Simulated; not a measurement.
# Geometry relaxation of TaN (part 3 of 3)

Continued. System: TaN (slab, 32 atoms in the cell). Method: DFT PBE, scalar-relativistic, plane waves, PAW, no spin polarisation; cutoff 420 eV, 4×3×1 k-mesh, Gaussian smearing of 0.1 eV. The structure derives from an entry of the Crystallography Open Database. The input holds or restrains some coordinates. It belongs to a series of runs on one base structure; here: clean slab, lower planes held.

Trajectory as extended XYZ (Å, eV, eV/Å), 7 frames, from step=1 to step=7:
```
32
Lattice="5.9004 0.0000 0.0000 -2.9502 7.7265 0.0000 0.0000 0.0000 22.0687" Properties=species:S:1:pos:R:3:forces:R:3 step=1 energy=-165078.31050
Ta   -1.4751    7.2030    8.0000   -0.0035   0.2696   0.4911
Ta    0.0000    3.3397    8.0000   -0.0035   0.2696   0.4911
Ta    1.4751    7.2030    8.0000   -0.0035   0.2696   0.4911
Ta    2.9502    3.3397    8.0000   -0.0035   0.2696   0.4911
N     2.9502    5.5529    8.3194    0.0017  -0.5054   0.4453
N     4.4253    1.6897    8.3194    0.0017  -0.5054   0.4453
N     0.0000    5.5529    8.3194    0.0017  -0.5054   0.4453
N     1.4751    1.6897    8.3194    0.0017  -0.5054   0.4453
Ta   -1.4751    5.0294    9.9164    0.0028   0.1408  -0.5969
Ta    0.0000    1.1661    9.9164    0.0028   0.1408  -0.5969
Ta    1.4751    5.0294    9.9164    0.0028   0.1408  -0.5969
Ta    2.9502    1.1661    9.9164    0.0028   0.1408  -0.5969
N     2.9502    3.3794   10.2358    0.0012   0.0153  -0.5855
N     1.4751    7.2426   10.2358    0.0012   0.0153  -0.5855
N     0.0000    3.3794   10.2358    0.0012   0.0153  -0.5855
N    -1.4751    7.2426   10.2358    0.0012   0.0153  -0.5855
Ta    4.4253    2.8558   11.8328   -0.0007   0.3466   1.2170
Ta    2.9502    6.7191   11.8328   -0.0007   0.3466   1.2170
Ta    1.4751    2.8558   11.8328   -0.0007   0.3466   1.2170
Ta    0.0000    6.7191   11.8328   -0.0007   0.3466   1.2170
N     2.9502    1.2058   12.1522   -0.0067  -0.2013   0.0069
N     1.4751    5.0691   12.1522   -0.0067  -0.2013   0.0069
N     0.0000    1.2058   12.1522   -0.0067  -0.2013   0.0069
N    -1.4751    5.0691   12.1522   -0.0067  -0.2013   0.0069
Ta    4.4253    0.6822   13.7493    0.0049  -1.5260   0.0439
Ta    2.9502    4.5455   13.7493    0.0049  -1.5260   0.0439
Ta    1.4751    0.6822   13.7493    0.0049  -1.5260   0.0439
Ta    0.0000    4.5455   13.7493    0.0049  -1.5260   0.0439
N     0.0000    6.7587   14.0687    0.0003   1.4603  -1.0212
N     1.4751    2.8955   14.0687    0.0003   1.4603  -1.0212
N     2.9502    6.7587   14.0687    0.0003   1.4603  -1.0212
N     4.4253    2.8955   14.0687    0.0003   1.4603  -1.0212
32
Lattice="5.9004 0.0000 0.0000 -2.9502 7.7265 0.0000 0.0000 0.0000 22.0687" Properties=species:S:1:pos:R:3:forces:R:3 step=2 energy=-165078.94190
Ta   -1.4751    7.2030    8.0000    0.0037   0.2713   0.5356
Ta    0.0000    3.3397    8.0000    0.0037   0.2713   0.5356
Ta    1.4751    7.2030    8.0000    0.0037   0.2713   0.5356
Ta    2.9502    3.3397    8.0000    0.0037   0.2713   0.5356
N     2.9502    5.5529    8.3194   -0.0025  -0.5158   0.5088
N     4.4253    1.6897    8.3194   -0.0025  -0.5158   0.5088
N     0.0000    5.5529    8.3194   -0.0025  -0.5158   0.5088
N     1.4751    1.6897    8.3194   -0.0025  -0.5158   0.5088
Ta   -1.4751    5.0294    9.9164   -0.0026   0.3593  -0.4979
Ta    0.0000    1.1661    9.9164   -0.0026   0.3593  -0.4979
Ta    1.4751    5.0294    9.9164   -0.0026   0.3593  -0.4979
Ta    2.9502    1.1661    9.9164   -0.0026   0.3593  -0.4979
N     2.9502    3.3794   10.2358   -0.0070   0.1721  -0.4745
N     1.4751    7.2426   10.2358   -0.0070   0.1721  -0.4745
N     0.0000    3.3794   10.2358   -0.0070   0.1721  -0.4745
N    -1.4751    7.2426   10.2358   -0.0070   0.1721  -0.4745
Ta    4.4250    2.8968   11.8692    0.0091  -0.3273  -0.3691
Ta    2.9499    6.7601   11.8692    0.0091  -0.3273  -0.3691
Ta    1.4749    2.8968   11.8692    0.0091  -0.3273  -0.3691
Ta   -0.0002    6.7601   11.8692    0.0091  -0.3273  -0.3691
N     2.9498    1.2299   12.1527    0.0155  -0.1347   0.0937
N     1.4747    5.0932   12.1527    0.0155  -0.1347   0.0937
N    -0.0004    1.2299   12.1527    0.0155  -0.1347   0.0937
N    -1.4755    5.0932   12.1527    0.0155  -0.1347   0.0937
Ta    4.4255    0.6681   13.7298   -0.0092  -0.7595   0.1743
Ta    2.9504    4.5313   13.7298   -0.0092  -0.7595   0.1743
Ta    1.4753    0.6681   13.7298   -0.0092  -0.7595   0.1743
Ta    0.0002    4.5313   13.7298   -0.0092  -0.7595   0.1743
N     0.0002    6.8318   13.9939   -0.0070   0.9351   0.0279
N     1.4753    2.9685   13.9939   -0.0070   0.9351   0.0279
N     2.9504    6.8318   13.9939   -0.0070   0.9351   0.0279
N     4.4255    2.9685   13.9939   -0.0070   0.9351   0.0279
32
Lattice="5.9004 0.0000 0.0000 -2.9502 7.7265 0.0000 0.0000 0.0000 22.0687" Properties=species:S:1:pos:R:3:forces:R:3 step=3 energy=-165079.12427
Ta   -1.4751    7.2030    8.0000    0.0053   0.2437   0.5341
Ta    0.0000    3.3397    8.0000    0.0053   0.2437   0.5341
Ta    1.4751    7.2030    8.0000    0.0053   0.2437   0.5341
Ta    2.9502    3.3397    8.0000    0.0053   0.2437   0.5341
N     2.9502    5.5529    8.3194   -0.0036  -0.4816   0.4772
N     4.4253    1.6897    8.3194   -0.0036  -0.4816   0.4772
N     0.0000    5.5529    8.3194   -0.0036  -0.4816   0.4772
N     1.4751    1.6897    8.3194   -0.0036  -0.4816   0.4772
Ta   -1.4751    5.0294    9.9164    0.0024  -0.0360  -0.5337
Ta    0.0000    1.1661    9.9164    0.0024  -0.0360  -0.5337
Ta    1.4751    5.0294    9.9164    0.0024  -0.0360  -0.5337
Ta    2.9502    1.1661    9.9164    0.0024  -0.0360  -0.5337
N     2.9502    3.3794   10.2358   -0.0009  -0.0321  -0.4377
N     1.4751    7.2426   10.2358   -0.0009  -0.0321  -0.4377
N     0.0000    3.3794   10.2358   -0.0009  -0.0321  -0.4377
N    -1.4751    7.2426   10.2358   -0.0009  -0.0321  -0.4377
Ta    4.4262    2.8452   11.8557   -0.0093   0.1673  -0.3899
Ta    2.9511    6.7085   11.8557   -0.0093   0.1673  -0.3899
Ta    1.4760    2.8452   11.8557   -0.0093   0.1673  -0.3899
Ta    0.0009    6.7085   11.8557   -0.0093   0.1673  -0.3899
N     2.9512    1.1732   12.1562   -0.0015   0.2390   0.0705
N     1.4761    5.0365   12.1562   -0.0015   0.2390   0.0705
N     0.0010    1.1732   12.1562   -0.0015   0.2390   0.0705
N    -1.4741    5.0365   12.1562   -0.0015   0.2390   0.0705
Ta    4.4250    0.6108   13.7329    0.0015  -0.1976  -0.1816
Ta    2.9499    4.4740   13.7329    0.0015  -0.1976  -0.1816
Ta    1.4748    0.6108   13.7329    0.0015  -0.1976  -0.1816
Ta   -0.0003    4.4740   13.7329    0.0015  -0.1976  -0.1816
N    -0.0007    6.8627   13.9653    0.0061   0.0969   0.4609
N     1.4744    2.9994   13.9653    0.0061   0.0969   0.4609
N     2.9495    6.8627   13.9653    0.0061   0.0969   0.4609
N     4.4246    2.9994   13.9653    0.0061   0.0969   0.4609
32
Lattice="5.9004 0.0000 0.0000 -2.9502 7.7265 0.0000 0.0000 0.0000 22.0687" Properties=species:S:1:pos:R:3:forces:R:3 step=4 energy=-165079.15372
Ta   -1.4751    7.2030    8.0000    0.0026   0.2467   0.5089
Ta    0.0000    3.3397    8.0000    0.0026   0.2467   0.5089
Ta    1.4751    7.2030    8.0000    0.0026   0.2467   0.5089
Ta    2.9502    3.3397    8.0000    0.0026   0.2467   0.5089
N     2.9502    5.5529    8.3194   -0.0028  -0.4895   0.4868
N     4.4253    1.6897    8.3194   -0.0028  -0.4895   0.4868
N     0.0000    5.5529    8.3194   -0.0028  -0.4895   0.4868
N     1.4751    1.6897    8.3194   -0.0028  -0.4895   0.4868
Ta   -1.4751    5.0294    9.9164    0.0024   0.1784  -0.5782
Ta    0.0000    1.1661    9.9164    0.0024   0.1784  -0.5782
Ta    1.4751    5.0294    9.9164    0.0024   0.1784  -0.5782
Ta    2.9502    1.1661    9.9164    0.0024   0.1784  -0.5782
N     2.9502    3.3794   10.2358   -0.0020   0.0563  -0.4573
N     1.4751    7.2426   10.2358   -0.0020   0.0563  -0.4573
N     0.0000    3.3794   10.2358   -0.0020   0.0563  -0.4573
N    -1.4751    7.2426   10.2358   -0.0020   0.0563  -0.4573
Ta    4.4256    2.8652   11.8453    0.0000   0.0710  -0.0078
Ta    2.9505    6.7285   11.8453    0.0000   0.0710  -0.0078
Ta    1.4754    2.8652   11.8453    0.0000   0.0710  -0.0078
Ta    0.0003    6.7285   11.8453    0.0000   0.0710  -0.0078
N     2.9509    1.2156   12.1706   -0.0008  -0.1331  -0.2599
N     1.4758    5.0788   12.1706   -0.0008  -0.1331  -0.2599
N     0.0007    1.2156   12.1706   -0.0008  -0.1331  -0.2599
N    -1.4744    5.0788   12.1706   -0.0008  -0.1331  -0.2599
Ta    4.4254    0.6168   13.7099    0.0036   0.1575   0.4377
Ta    2.9503    4.4801   13.7099    0.0036   0.1575   0.4377
Ta    1.4752    0.6168   13.7099    0.0036   0.1575   0.4377
Ta    0.0001    4.4801   13.7099    0.0036   0.1575   0.4377
N     0.0004    6.9011   13.9968   -0.0029  -0.0872  -0.1307
N     1.4755    3.0378   13.9968   -0.0029  -0.0872  -0.1307
N     2.9506    6.9011   13.9968   -0.0029  -0.0872  -0.1307
N     4.4257    3.0378   13.9968   -0.0029  -0.0872  -0.1307
32
Lattice="5.9004 0.0000 0.0000 -2.9502 7.7265 0.0000 0.0000 0.0000 22.0687" Properties=species:S:1:pos:R:3:forces:R:3 step=5 energy=-165079.18175
Ta   -1.4751    7.2030    8.0000    0.0033   0.2481   0.5081
Ta    0.0000    3.3397    8.0000    0.0033   0.2481   0.5081
Ta    1.4751    7.2030    8.0000    0.0033   0.2481   0.5081
Ta    2.9502    3.3397    8.0000    0.0033   0.2481   0.5081
N     2.9502    5.5529    8.3194   -0.0031  -0.4920   0.4913
N     4.4253    1.6897    8.3194   -0.0031  -0.4920   0.4913
N     0.0000    5.5529    8.3194   -0.0031  -0.4920   0.4913
N     1.4751    1.6897    8.3194   -0.0031  -0.4920   0.4913
Ta   -1.4751    5.0294    9.9164    0.0021   0.2113  -0.5030
Ta    0.0000    1.1661    9.9164    0.0021   0.2113  -0.5030
Ta    1.4751    5.0294    9.9164    0.0021   0.2113  -0.5030
Ta    2.9502    1.1661    9.9164    0.0021   0.2113  -0.5030
N     2.9502    3.3794   10.2358   -0.0021   0.0658  -0.4235
N     1.4751    7.2426   10.2358   -0.0021   0.0658  -0.4235
N     0.0000    3.3794   10.2358   -0.0021   0.0658  -0.4235
N    -1.4751    7.2426   10.2358   -0.0021   0.0658  -0.4235
Ta    4.4256    2.8733   11.8518    0.0002  -0.0805   0.0563
Ta    2.9505    6.7365   11.8518    0.0002  -0.0805   0.0563
Ta    1.4754    2.8733   11.8518    0.0002  -0.0805   0.0563
Ta    0.0003    6.7365   11.8518    0.0002  -0.0805   0.0563
N     2.9509    1.2112   12.1658   -0.0011   0.0304  -0.0278
N     1.4758    5.0744   12.1658   -0.0011   0.0304  -0.0278
N     0.0007    1.2112   12.1658   -0.0011   0.0304  -0.0278
N    -1.4744    5.0744   12.1658   -0.0011   0.0304  -0.0278
Ta    4.4255    0.6271   13.7401    0.0011   0.0156  -0.0740
Ta    2.9504    4.4903   13.7401    0.0011   0.0156  -0.0740
Ta    1.4753    0.6271   13.7401    0.0011   0.0156  -0.0740
Ta    0.0002    4.4903   13.7401    0.0011   0.0156  -0.0740
N     0.0002    6.8989   14.0025   -0.0004   0.0015  -0.0278
N     1.4752    3.0357   14.0025   -0.0004   0.0015  -0.0278
N     2.9503    6.8989   14.0025   -0.0004   0.0015  -0.0278
N     4.4254    3.0357   14.0025   -0.0004   0.0015  -0.0278
32
Lattice="5.9004 0.0000 0.0000 -2.9502 7.7265 0.0000 0.0000 0.0000 22.0687" Properties=species:S:1:pos:R:3:forces:R:3 step=6 energy=-165079.18336
Ta   -1.4751    7.2030    8.0000    0.0035   0.2449   0.5033
Ta    0.0000    3.3397    8.0000    0.0035   0.2449   0.5033
Ta    1.4751    7.2030    8.0000    0.0035   0.2449   0.5033
Ta    2.9502    3.3397    8.0000    0.0035   0.2449   0.5033
N     2.9502    5.5529    8.3194   -0.0031  -0.4887   0.4847
N     4.4253    1.6897    8.3194   -0.0031  -0.4887   0.4847
N     0.0000    5.5529    8.3194   -0.0031  -0.4887   0.4847
N     1.4751    1.6897    8.3194   -0.0031  -0.4887   0.4847
Ta   -1.4751    5.0294    9.9164    0.0017   0.1837  -0.5703
Ta    0.0000    1.1661    9.9164    0.0017   0.1837  -0.5703
Ta    1.4751    5.0294    9.9164    0.0017   0.1837  -0.5703
Ta    2.9502    1.1661    9.9164    0.0017   0.1837  -0.5703
N     2.9502    3.3794   10.2358   -0.0024   0.0517  -0.4533
N     1.4751    7.2426   10.2358   -0.0024   0.0517  -0.4533
N     0.0000    3.3794   10.2358   -0.0024   0.0517  -0.4533
N    -1.4751    7.2426   10.2358   -0.0024   0.0517  -0.4533
Ta    4.4256    2.8679   11.8479    0.0001   0.0486   0.0056
Ta    2.9505    6.7311   11.8479    0.0001   0.0486   0.0056
Ta    1.4754    2.8679   11.8479    0.0001   0.0486   0.0056
Ta    0.0003    6.7311   11.8479    0.0001   0.0486   0.0056
N     2.9508    1.2126   12.1567    0.0003  -0.0525   0.0310
N     1.4757    5.0759   12.1567    0.0003  -0.0525   0.0310
N     0.0006    1.2126   12.1567    0.0003  -0.0525   0.0310
N    -1.4745    5.0759   12.1567    0.0003  -0.0525   0.0310
Ta    4.4255    0.6256   13.7301   -0.0004  -0.0026  -0.0024
Ta    2.9504    4.4888   13.7301   -0.0004  -0.0026  -0.0024
Ta    1.4753    0.6256   13.7301   -0.0004  -0.0026  -0.0024
Ta    0.0002    4.4888   13.7301   -0.0004  -0.0026  -0.0024
N     0.0001    6.8964   13.9940    0.0003   0.0148   0.0014
N     1.4752    3.0331   13.9940    0.0003   0.0148   0.0014
N     2.9503    6.8964   13.9940    0.0003   0.0148   0.0014
N     4.4254    3.0331   13.9940    0.0003   0.0148   0.0014
32
Lattice="5.9004 0.0000 0.0000 -2.9502 7.7265 0.0000 0.0000 0.0000 22.0687" Properties=species:S:1:pos:R:3:forces:R:3 step=7 energy=-165079.18399
Ta   -1.4751    7.2030    8.0000    0.0035   0.2462   0.5057
Ta    0.0000    3.3397    8.0000    0.0035   0.2462   0.5057
Ta    1.4751    7.2030    8.0000    0.0035   0.2462   0.5057
Ta    2.9502    3.3397    8.0000    0.0035   0.2462   0.5057
N     2.9502    5.5529    8.3194   -0.0031  -0.4899   0.4873
N     4.4253    1.6897    8.3194   -0.0031  -0.4899   0.4873
N     0.0000    5.5529    8.3194   -0.0031  -0.4899   0.4873
N     1.4751    1.6897    8.3194   -0.0031  -0.4899   0.4873
Ta   -1.4751    5.0294    9.9164    0.0019   0.1899  -0.5492
Ta    0.0000    1.1661    9.9164    0.0019   0.1899  -0.5492
Ta    1.4751    5.0294    9.9164    0.0019   0.1899  -0.5492
Ta    2.9502    1.1661    9.9164    0.0019   0.1899  -0.5492
N     2.9502    3.3794   10.2358   -0.0022   0.0557  -0.4434
N     1.4751    7.2426   10.2358   -0.0022   0.0557  -0.4434
N     0.0000    3.3794   10.2358   -0.0022   0.0557  -0.4434
N    -1.4751    7.2426   10.2358   -0.0022   0.0557  -0.4434
Ta    4.4256    2.8695   11.8494    0.0000   0.0005  -0.0003
Ta    2.9505    6.7328   11.8494    0.0000   0.0005  -0.0003
Ta    1.4754    2.8695   11.8494    0.0000   0.0005  -0.0003
Ta    0.0003    6.7328   11.8494    0.0000   0.0005  -0.0003
N     2.9508    1.2107   12.1598    0.0000  -0.0028   0.0015
N     1.4757    5.0740   12.1598    0.0000  -0.0028   0.0015
N     0.0007    1.2107   12.1598    0.0000  -0.0028   0.0015
N    -1.4744    5.0740   12.1598    0.0000  -0.0028   0.0015
Ta    4.4255    0.6266   13.7319   -0.0001   0.0026  -0.0044
Ta    2.9504    4.4898   13.7319   -0.0001   0.0026  -0.0044
Ta    1.4753    0.6266   13.7319   -0.0001   0.0026  -0.0044
Ta    0.0002    4.4898   13.7319   -0.0001   0.0026  -0.0044
N     0.0002    6.8983   13.9957    0.0001  -0.0022   0.0028
N     1.4753    3.0350   13.9957    0.0001  -0.0022   0.0028
N     2.9504    6.8983   13.9957    0.0001  -0.0022   0.0028
N     4.4254    3.0350   13.9957    0.0001  -0.0022   0.0028
```

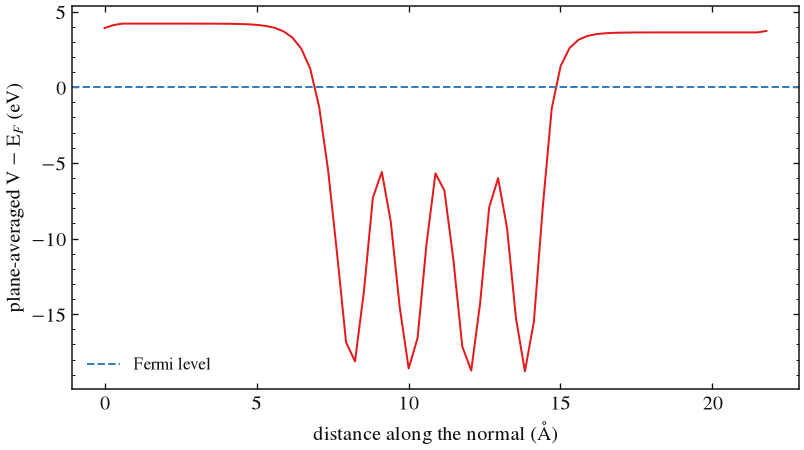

Figure 1. Plane average of the electrostatic potential energy of an electron across the cell, from the Fermi level. The vacuum level lies 3.62 eV above the Fermi level on the upper side and 4.20 eV on the lower.

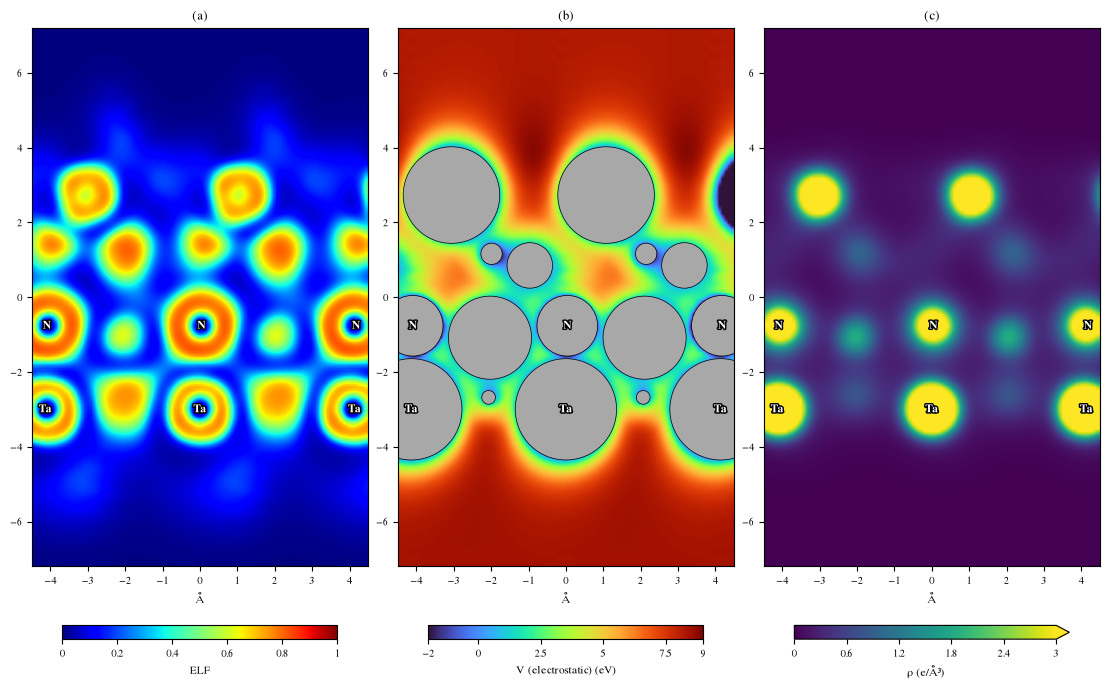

Figure 2. (a) ELF; (b) electrostatic potential (local pseudopotential plus Hartree) felt by an electron; (c) valence charge density (pseudo) on the (100) plane of the calculation cell, a cut from vacuum to vacuum. Grey discs, where drawn, cover atomic cores. Ta–N (2.24 Å): ρ is about 0.53 e/Å³ halfway; the ELF is about 0.20 at the midpoint (no shared pair; the contact is polar). The density dies away to nearly zero in the vacuum. The strong features right at Ta lie inside the PAW spheres (semicore, d or f shells) and say nothing about bonding. In a PAW calculation such maps are meaningful between the atoms, not at the nuclei.

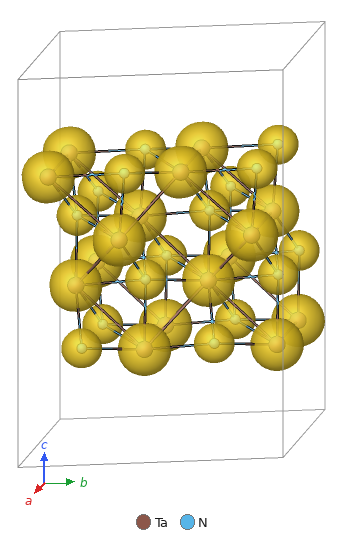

Figure 3. Isosurface of the valence charge density (pseudo) at 1.5 e/Å³ (yellow), seen slightly off an axis. Sticks mark near contacts. At this value the density breaks into separate islands; it holds about 50 % of the electrons treated as valence (semicore included). It is pinched off along the Ta–N (2.09 Å), Ta–Ta (2.89 Å), Ta–N (2.15 Å) and Ta–N (2.23 Å) contacts. On the grid the lowest density along these lines, outside the cores, is 0.77 e/Å³ (Ta–N, 2.09 Å), 0.33 e/Å³ (Ta–Ta, 2.89 Å), 0.63 e/Å³ (Ta–N, 2.15 Å) and 0.54 e/Å³ (Ta–N, 2.23 Å).

Results in brief:

- outcome: converged under the restraints of the input
- electrons treated: 288
- free energy: −165079.1840 eV
- work function, top face: 3.62 eV
- work function, bottom face: 4.20 eV
- Fermi energy: 4.416 eV
- gap on the k-point mesh: none (metallic)
- final volume: 1006.09 Å³
- work function (upper face): 3.62 eV
- largest force (length of the vector) at the end, held atoms and coordinates included: 0.691 eV/Å
- hardware: 4 threads of Intel Xeon (Granite Rapids), 16 GiB of memory available, shared host
- wall time: 2.3 min (CPU time 9.2 min)
- peak memory: 3.6 GiB

Notes:

The program warns: the k-point mesh lowers the symmetry that the run can use; the exchange-correlation potential is rough where the density is thin. Spin–orbit coupling is left out, which matters for Ta.
